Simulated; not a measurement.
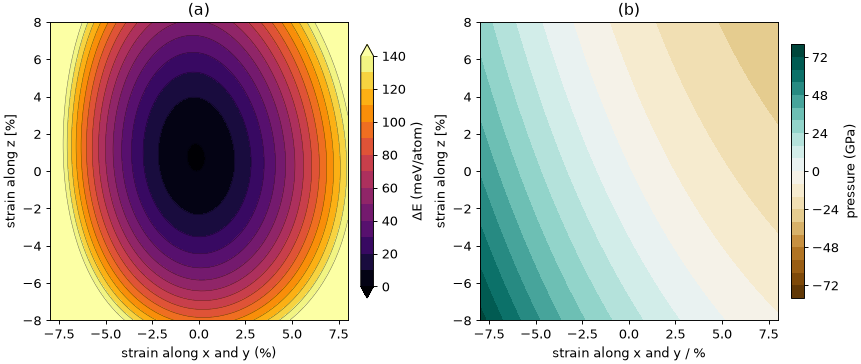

HC (P-3m1, No. 164; 4 atoms in the cell). The cell is strained homogeneously, by one strain along x and y and another along z, with fractional coordinates fixed (x along [1 0 0], z along [0 0 1] of the conventional cell). The first coordinate is: strain along x and y; the second: strain along z. The scan uses a 5 × 5 grid. Points are written as (first, second). All energies are given in meV/atom relative to the lowest grid point. The reference cell is the one listed in the database, not relaxed at this level. All numbers below come from an electronic-structure code, DFT PBEsol, scalar-relativistic, plane waves, PAW. Settings: cutoff 420 eV, k-mesh 12×12×6 in the order of the run's cell vectors, gaussian smearing 0.05 eV, no spin polarisation.

Panel (a) is the energy and panel (b) the computed pressure on the same grid.

In the figure: filled contours, one colour for all values above the top of the scale. Between grid points the surface is interpolated.

How does the pressure vary over the map, and what is it at the lowest grid point?

Answer. It runs from −29 GPa at (8 %, 8 %) to 75 GPa at (−8 %, −8 %). At the lowest grid point, (0 %, 0 %), it is 0 GPa.

```
strain along z ↓, strain along x and y →  −8  −4    0    4    8
                                       8  28   5  −12  −22  −29
                                       4  37  11   −6  −18  −26
                                       0  47  20    0  −13  −21
                                      −4  60  30    9   −5  −15
                                      −8  75  42   19    4   −7
```
